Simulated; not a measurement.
Given this structure:

```cif
data_structure
_symmetry_space_group_name_H-M 'R -3 :H'
_symmetry_Int_Tables_number 148
_cell_length_a 7.9588
_cell_length_b 7.9588
_cell_length_c 8.0574
_cell_angle_alpha 90.000
_cell_angle_beta 90.000
_cell_angle_gamma 120.000
_cell_volume 442.00
loop_
_atom_site_label
_atom_site_type_symbol
_atom_site_symmetry_multiplicity
_atom_site_Wyckoff_symbol
_atom_site_fract_x
_atom_site_fract_y
_atom_site_fract_z
_atom_site_occupancy
Rb1 Rb 3 b 0.00000 0.00000 0.50000 1
Sb1 Sb 3 a 0.00000 0.00000 0.00000 1
F1 F 18 f 0.75071 0.55629 0.47414 1
```

**What would you see if this were drawn?**

Composition: RbSbF₆. It is rhombohedral (trigonal R), space group R-3 (No. 148). With Z = 3, the cell contains 3 Rb, 3 Sb, 18 F. The polyhedra are SbF6 octahedra; they share no atoms with one another. The neighbours of Rb are twelve F at 3.07 to 3.28 Å. Around each Sb lie six F in an octahedral arrangement at 1.92 Å. About every F there are two Rb and one Sb (3.07 to 3.28 Å to Rb, 1.92 Å to Sb). With all bonds counted the structure is a three-dimensional framework. Leaving out the bonds to Rb, what remains is separate SbF6 groups.

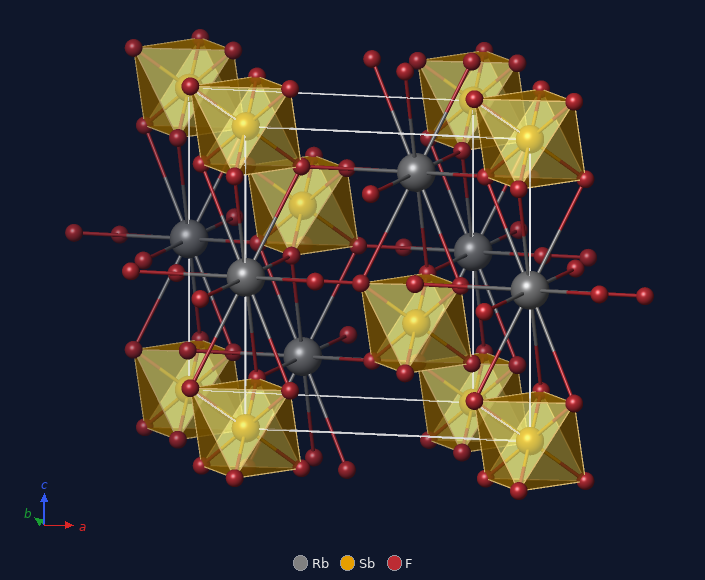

The figure gives a polyhedral picture of the atoms, viewed slightly off an axis. One conventional unit cell is framed, with atoms on its boundary repeated. Some neighbours outside the box are added.

The model was built from a structure listed in the Materials Project. Relaxation method: DFT PBE, scalar-relativistic, plane waves, PAW.

The PBE cell relaxation behind this (8 atoms in its input) took 2.3 min of wall time on 2 threads of AMD EPYC 7R43 (Zen 3), with a peak memory of 0.59 GiB. Launch command: `dft run input.yaml --threads 2 --pin off --max-ram 5120MiB --backend cpu --events-out ev --progress --plain --runs-dir out`. The host was shared with other jobs. The program was a development build.
